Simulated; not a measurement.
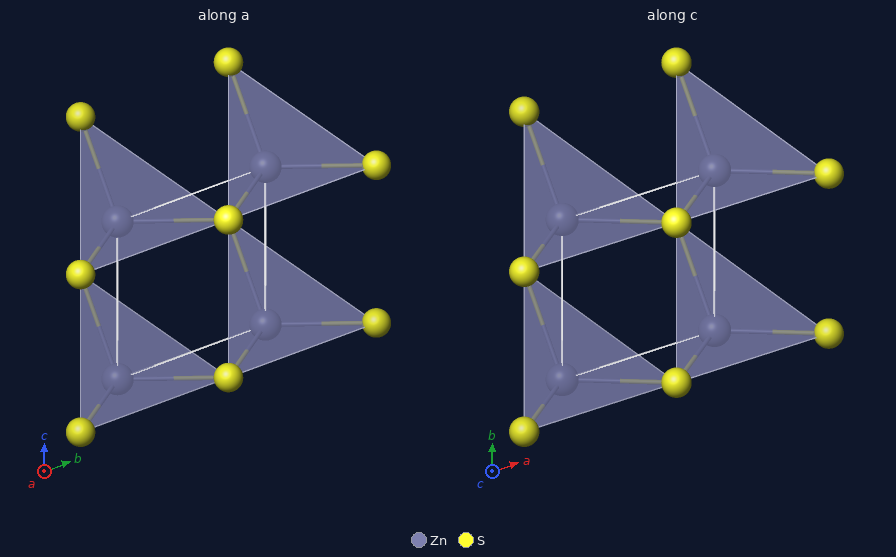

Polyhedral drawing of the structure, looking along the a axis and along the c axis. The simulation cell is outlined; an atom on or near a face, edge or corner is repeated at each equivalent position. Some neighbours outside the box are added.

This input was run:
```yaml
crystal:
  lattice:
    - [0.0, 2.7857895, 2.70465]
    - [2.7857895, 0.0, 2.70465]
    - [2.7857895, 2.7857895, 0.0]
  atoms:
    - { symbol: Zn, position: [0.0, 0.0, 0.0] }
    - { symbol: S, position: [0.75, 0.75, 0.75] }
basis:
  ecutwfc: 420
kpoints:
  mp_grid: { grid: [10, 10, 10] }
hamiltonian:
  xc: pbesol
scf:
  occupations: { method: gaussian, width: 0.05 }
output:
  forces: true
  stress: true
  eigenvalues: true
```

Method used: DFT PBEsol, scalar-relativistic, plane waves, PAW. It ran with 420 eV cutoff, k-points on a 10×10×10 grid, Gaussian smearing of 0.05 eV, no spin polarisation.

### What is the electronic character?

A semiconductor at this level, with a gap of 1.65 eV on the k-mesh (the true edges may lie between mesh points, so the gap can be somewhat smaller).

### State the hydrostatic pressure.

The computed pressure is -5.8 GPa (stretched: it would shrink).

Source of the structure: a structure as deposited in the Crystallography Open Database. The cell was then strained or its atoms displaced on purpose. An electronic-structure calculation with the program was run on it.

At this level of theory the cell isn't at rest (stretched, at -6 GPa), so its distances can differ from those at equilibrium, the more so the softer the solid.

The PBEsol single point behind this (2 atoms in its input) needed 9.1 s of wall time on one thread (processor not recorded). The program was a development build.
